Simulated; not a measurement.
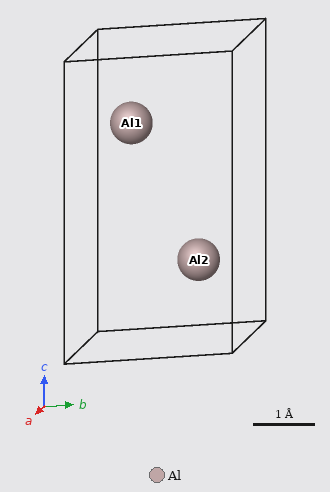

Fig. 1: The structure (ball-and-stick view of the cell of the calculation, seen slightly off an axis; atoms are numbered from 1 in the order of the input).

**Al: density-of-states calculation**

The run: density-of-states calculation of Al (P6₃/mmc, 2 atoms in the cell). Method and program: DFT PBE, scalar-relativistic, plane waves, PAW, spin-polarised.

The structure derives from a Materials Project entry. It belongs to a series of runs on one base structure; here: input drawn at random. Figures and captions count atoms from 1; the log counts them from 0 in places.

**What the program printed**
```
Engine: dft, x86_64-unknown-linux-gnu
Pseudopotentials: kind: paw
Pseudopotential: Al, paw, valence charge 3, recommended cutoff 420 eV (normal), Al.paw
Functional definition: PBE
  parameter kappa = 0.804
  parameter beta = 0.06672455060314922
  exchange = pbe_x(kappa = kappa, mu = beta*pi^2/3)
  correlation = pbe_c(beta = beta)
Crystal: 2 atoms, lattice volume = 38.340 Å³
Basis set: ecut = 420 eV, 725 PW (Γ), exchange–correlation on 40×40×72 points (8 copies of the dense FFT grid, shifted against one another)
Bands: 8, of which v1, the nominal top of the filled ones, is band 3 counted from 1 (2 counted from 0)
Symmetry: 24 space group operations
Space group: P63/mmc (ITA 194), of the structure as read, at distance tolerance 3.4e-5 Å
Magnetic group: BNS 194.263 (UNI 1493), of the structure as read, at distance tolerance 3.4e-5 Å
k-points: 48 of 486
Non-local potential: Al, projectors of the file, l = 0: 2, l = 1: 2, l = 2: 1
PAW form: soft (Blöchl's): semilocal exchange-correlation on the pseudo side does not see the compensation charge
PAW one-centre angular grid: Al, 110 points (default); XC on 64 Gauss nodes
Initial density: superposition of atomic densities (chi_scale 0.1, normalization cell)
Starting moments: Σ|m| = 1 μB on 2 of 2 sites
Initial wavefunctions: pseudopotential atomic-orbital guess
Functional: x = pbe(κ = 0.804, μ = 0.2195149727645171), c = pbe(β = 0.06672455060314922)
iter 1 solved again at ethr=2.74e-3 eV; its pass at ethr=3.10e-3 eV (dr2=1.64e-1 eV) is discarded
SCF iter   1: F=—  HF=-1074.446780 eV  |F-HF|=—  |Δ(HF+E_count)|=         —  Δρ=1.10e-2 (↑1.10e-2 ↓8.09e-3)  dr2=1.65e-1  dr2_m=1.12e-3  M=1.000 μB ∫|m|=1.000 μB  β_m=1.00  ethr=2.74e-3  ⟨swp⟩=1.0  Hψ=7136  notcnv=0
preconditioner: auto → none  [metal: Δε(μ)=0.077 eV  Ē_g=8.710 eV  σ=0.100 eV  W_gap=0.37  n_scr=2 (ndim 8)  ℏωp=14.7 eV  f_vac=0.000  D(μ)=1.54/eV (n_scr^D=10)  sad-step TF]
SCF iter   2: F=—  HF=-1074.739770 eV  |F-HF|=—  |Δ(HF+E_count)|=         —  Δρ=1.27e-2 (↑1.27e-2 ↓1.19e-2)  dr2=1.08e-1  dr2_m=3.26e-2  M=0.244 μB ∫|m|=0.244 μB  β_m=0.30  ethr=2.74e-3  ⟨swp⟩=1.0  Hψ=768  notcnv=0
Mixer restart at iter 2: flushing history
SCF iter   3: F=—  HF=-1074.762668 eV  |F-HF|=—  |Δ(HF+E_count)|=   2.29e-2  Δρ=9.32e-3 (↑9.32e-3 ↓8.88e-3)  dr2=5.03e-2  dr2_m=1.95e-2  M=0.190 μB ∫|m|=0.190 μB  β_m=0.30  ethr=1.81e-3  ⟨swp⟩=1.0  Hψ=768  notcnv=0
SCF iter   4: F=—  HF=-1074.769256 eV  |F-HF|=—  |Δ(HF+E_count)|=   6.59e-3  Δρ=5.64e-3 (↑5.59e-3 ↓5.64e-3)  dr2=2.36e-5  dr2_m=1.11e-2  M=0.151 μB ∫|m|=0.151 μB  β_m=0.30  ethr=8.39e-4  ⟨swp⟩=1.6  Hψ=976  notcnv=0
SCF iter   5: F=—  HF=-1074.783142 eV  |F-HF|=—  |Δ(HF+E_count)|=   1.39e-2  Δρ=4.36e-3 (↑4.33e-3 ↓4.36e-3)  dr2=1.01e-5  dr2_m=6.64e-3  M=0.120 μB ∫|m|=0.120 μB  β_m=0.30  ethr=3.93e-7  ⟨swp⟩=2.0  Hψ=1069  notcnv=0
SCF iter   6: F=—  HF=-1074.791520 eV  |F-HF|=—  |Δ(HF+E_count)|=   8.38e-3  Δρ=3.40e-3 (↑3.40e-3 ↓3.40e-3)  dr2=3.29e-7  dr2_m=4.06e-3  M=0.093 μB ∫|m|=0.093 μB  β_m=0.30  ethr=1.69e-7  ⟨swp⟩=2.0  Hψ=1066  notcnv=0
SCF iter   7: F=—  HF=-1074.796676 eV  |F-HF|=—  |Δ(HF+E_count)|=   5.16e-3  Δρ=2.67e-3 (↑2.67e-3 ↓2.67e-3)  dr2=2.59e-7  dr2_m=2.50e-3  M=0.072 μB ∫|m|=0.072 μB  β_m=0.30  ethr=5.48e-9  ⟨swp⟩=3.3  Hψ=1348  notcnv=0
SCF iter   8: F=—  HF=-1074.799857 eV  |F-HF|=—  |Δ(HF+E_count)|=   3.18e-3  Δρ=2.09e-3 (↑2.09e-3 ↓2.09e-3)  dr2=7.54e-7  dr2_m=1.53e-3  M=0.055 μB ∫|m|=0.055 μB  β_m=0.30  ethr=4.31e-9  ⟨swp⟩=3.4  Hψ=1346  notcnv=0
Mixer restart at iter 8: flushing history
spin-set hold released at iteration 8 (site moments contracting): the magnetisation degrees of freedom join the quasi-Newton model from the next iteration; the mixer history was flushed
SCF iter   9: F=—  HF=-1074.801812 eV  |F-HF|=—  |Δ(HF+E_count)|=   1.95e-3  Δρ=1.63e-3 (↑1.63e-3 ↓1.63e-3)  dr2=8.32e-7  dr2_m=9.34e-4  M=0.043 μB ∫|m|=0.043 μB  β_m=0.61  ethr=4.31e-9  ⟨swp⟩=3.1  Hψ=1345  notcnv=0
SCF iter  10: F=—  HF=-1074.804855 eV  |F-HF|=—  |Δ(HF+E_count)|=   3.04e-3  Δρ=9.00e-5 (↑9.00e-5 ↓8.88e-5)  dr2=3.17e-8  dr2_m=2.80e-6  M=0.002 μB ∫|m|=0.003 μB  β_m=0.81  ethr=4.31e-9  ⟨swp⟩=3.0  Hψ=1368  notcnv=0
SCF iter  11: F=—  HF=-1074.804867 eV  |F-HF|=—  |Δ(HF+E_count)|=   1.24e-5  Δρ=2.45e-5 (↑2.43e-5 ↓2.45e-5)  dr2=2.11e-9  dr2_m=2.09e-7  M=0.000 μB ∫|m|=0.001 μB  β_m=0.90  ethr=5.28e-10  ⟨swp⟩=6.1  Hψ=4306  notcnv=0
SCF iter  12: F=—  HF=-1074.804869 eV  |F-HF|=—  |Δ(HF+E_count)|=   1.33e-6  Δρ=3.18e-6 (↑3.18e-6 ↓2.70e-6)  dr2=2.43e-10  dr2_m=3.01e-9  M=0.000 μB ∫|m|=0.000 μB  β_m=0.95  ethr=3.51e-11  ⟨swp⟩=5.1  Hψ=3804  notcnv=0
SCF iter  13: F=—  HF=-1074.804869 eV  |F-HF|=—  |Δ(HF+E_count)|=   1.88e-8  Δρ=4.36e-7 (↑3.07e-7 ↓4.36e-7)  dr2=2.07e-11  dr2_m=4.62e-11  M=-0.000 μB ∫|m|=0.000 μB  β_m=0.95  ethr=4.04e-12  ⟨swp⟩=3.0  Hψ=1748  notcnv=0
SCF iter  14: F=-1074.804869 eV  HF=-1074.804869 eV  |F-HF|=1.30e-11  |Δ(HF+E_count)|=  2.38e-10  Δρ=9.75e-8 (↑9.75e-8 ↓8.83e-8)  dr2=1.36e-13  dr2_m=3.01e-12  M=-0.000 μB ∫|m|=0.000 μB  ethr=1.00e-12  ⟨swp⟩=2.0  Hψ=1448  notcnv=0
SCF 1 converged in 14 iterations: F = -1074.804869 eV  dr2 = 1.36e-13
  greatest PAW one-centre occupation: 0.456 electrons in one spin orbital (limit 2), on the Al atom at site 1 (counted from 0), in its partial waves of l = 0
```

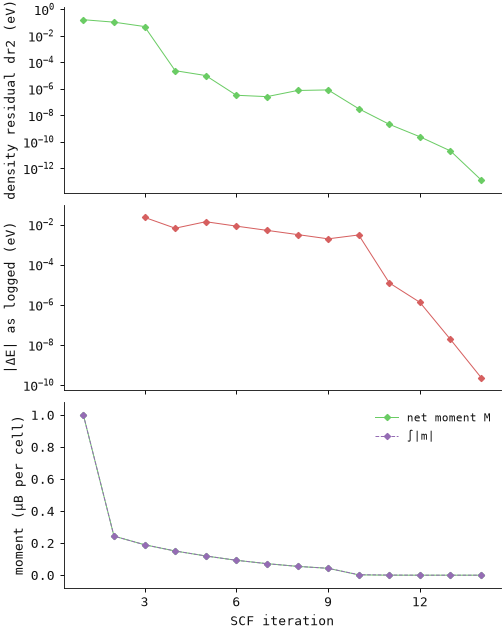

Fig. 2: Convergence of the self-consistent field: density residual dr2, size of the energy change and magnetic moment against the SCF iteration. The residual comes down, with one marked jump up, by a factor of about 3, at step 8. The net moment goes from 1.0 to 0.0 μB per cell, and ∫|m| falls to zero.

```
WARN: the starting moments were not kept: the SCF closed with an absolute magnetisation of 2.8e-6 μB, where they sum to 1 μB in size (2 sites). That is at most 0.1 of that sum. Measured as dr2_m measures the in/out step, that magnetisation stands 8.3e-13 eV from none, at or under the dr2_threshold of 1.0e-7 eV: it is no larger than a step whose dr2_m would equal this threshold. The system may hold no moment; this SCF shows only that its start led to no more than that. To try another start: raise the starting moments (crystal.atoms[].spin, magnetization.per_species, magnetization.initial_magnetization, or on a non-collinear deck that types none of these the spinor_matrix: blocks that start its atoms; where the total moment is fixed, keep their sum and leave initial_magnetization as it is; typed ones take the place of any that the run laid by itself, positive ones on a crystal's lanthanoids without a Hubbard term where scf.initial_density.shell_occupations: [] is typed) or, if the notice of its spin-set hold's release reads "site moments contracting" or "site moments show no strong build", lengthen the hold (scf.mixing.spin_hold: { on: { confirm: 4 } }). Each may lead to a state that holds a moment. A second SCF, from the converged charge density, with the starting moments and any scf.initial_density.shell_occupations laid on it anew, would have followed, and was not run: the deck does not ask for one (magnetization.retry_lost_moments is false, the default). To let it run, set magnetization.retry_lost_moments: true and run the deck again, where that key's refused combinations let it; where memory then withholds it, that run's warning says so.
SCF converged after 14 iterations
Magnetization: -0.0000 μB (3.0000 up, 3.0000 down)
Absolute magnetization: 0.0000 μB (∫|ρ↑−ρ↓|, with the PAW one-centre terms)
Spin contamination: 0.0000 ħ² per cell (⟨S²⟩ above its minimum at these occupations)
Per-site moments (μB) at R_I (Å): [(5.70206842970892e-9, 1.2154642873411454), (5.702068440481257e-9, 1.2154642873411454)]
Free energy (F): -1074.804869 eV
Harris-Foulkes:  -1074.804869 eV  (|F-HF|=1.30e-11)
Internal energy: -1074.800588 eV  (E = F + TS)
E sigma→0 (E₀):  -1074.802728 eV
Entropy (-TS):   -0.004281 eV (-2.141 meV/atom)
Fermi energy:    6.445111 eV
--- Per-component energies (eV) ---
  E_band       = 14.631490
  E_kinetic    = 41.331478
  E_local      = 14.858316  (includes V_loc(G=0)·N_el)
  E_nonlocal   = 20.422608
  E_hartree    = 0.215586
  E_xc         = -77.596818
  E_vxc        = -55.450913  (∫ρ·V_xc dr)
  E_paw        = -934.243785  (= ΣΔE_a)
  E_vpaw       = -6.961168  (= ΣTr[D̂ρ^β])
  E_aug_tail   = -0.000004  (compensation charges beyond the density's cutoff)
  E_ewald      = -139.787969
  E_smearing   = -0.004281  (= −TS)
  E_closure    = 0.000000  (closes the sum)
  Σ components = -1074.804869   (vs F -1074.804869, Δ=0.00e0)
--- Forces (eV/Å), atoms counted from 1 ---
  atom   1  Al    -0.00000000    -0.00000000     0.00000000
  atom   2  Al    -0.00000000     0.00000000     0.00000000
  max |Σ_I F_I| component: 1.39e-17 eV/Å
--- Stress (GPa, compression-positive) ---
       -7.966589      -0.000000       0.000000
       -0.000000      -7.966589       0.000000
        0.000000       0.000000      -7.218262
  P = ⅓ Tr σ = -7.7171 GPa (-77.171 kbar)
--- Band table (eV; the first three rows and the last of 96) ---
  k-point 0 ↑: bands = ["-3.6703", "1.6236", "2.2270", "16.6814", "16.6814", "16.9472", "17.2424", "17.2424"]
  k-point 1 ↑: bands = ["-3.5127", "0.2125", "3.9231", "14.2812", "16.8102", "16.8102", "17.3797", "17.3797"]
  k-point 2 ↑: bands = ["-3.0408", "-1.1693", "6.1577", "11.3879", "17.1973", "17.1973", "17.7883", "17.7883"]
  k-point 47 ↓: bands = ["4.6260", "4.6260", "5.2868", "5.2868", "5.4106", "5.4106", "14.6026", "14.6026"]
```

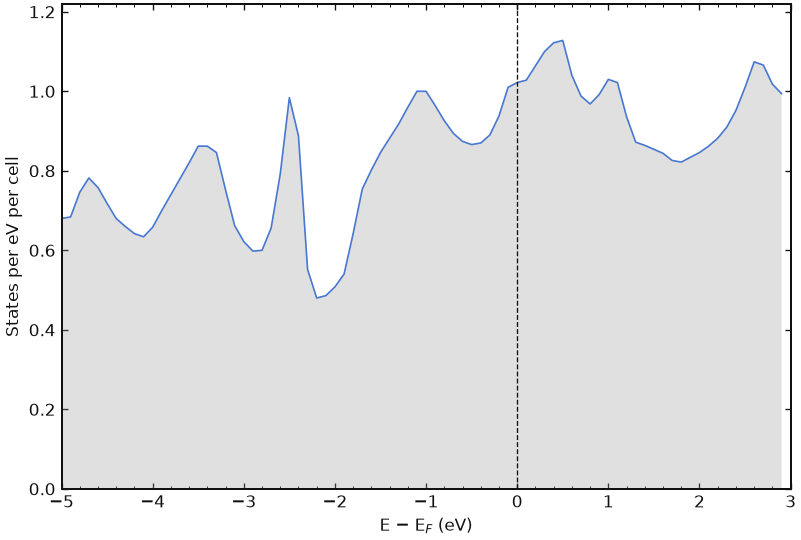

Fig. 3: Density of states, with energies from the Fermi level. There are states at the Fermi level: a metal at this level of theory.

The run was set up as follows.

**Input**
```yaml
crystal:
  lattice:
    - [2.9465800905, 0.0, 0.0]
    - [-1.4732900452, 2.5518132127, 0.0]
    - [0.0, 0.0, 5.0989479019]
  atoms:
    - { symbol: Al, position: [0.6666666667, 0.3333333333, 0.75] }
    - { symbol: Al, position: [0.3333333333, 0.6666666667, 0.25] }
basis:
  ecutwfc: 420
kpoints:
  mp_grid: { grid: [9, 9, 6] }
hamiltonian:
  xc: pbe
scf:
  occupations: { method: gaussian, width: 0.1 }
output:
  forces: true
  stress: true
  eigenvalues: true
  dos: {}
magnetization:
  spin_polarized: true
  initial_magnetization: 1.0
```

Launch command:
```bash
dft run input.yaml --threads 1 --pin off --max-ram 1331MiB --backend cpu --events-out ev --progress --plain --runs-dir out
```

**Summary**

```tsv
quantity	value
outcome	converged
space group (tolerance 0.01 Å)	P6₃/mmc (194)
electrons treated	6
free energy	−1074.8049 eV
Fermi energy	6.445 eV
gap on the k-point mesh	none (metallic)
net moment of the cell	0.00 μB
integrated absolute moment	0.00 μB
pressure	−7.72 GPa
largest force (length of the vector)	under 0.001 eV/Å
hardware	1 thread of an x86-64 CPU, shared host
wall time	7.4 s
peak memory	0.28 GiB
```

Warnings of the run: starting moments were lost or changed. The cell is under a tension of 7.7 GPa at this level, so it is not at its volume of zero pressure.
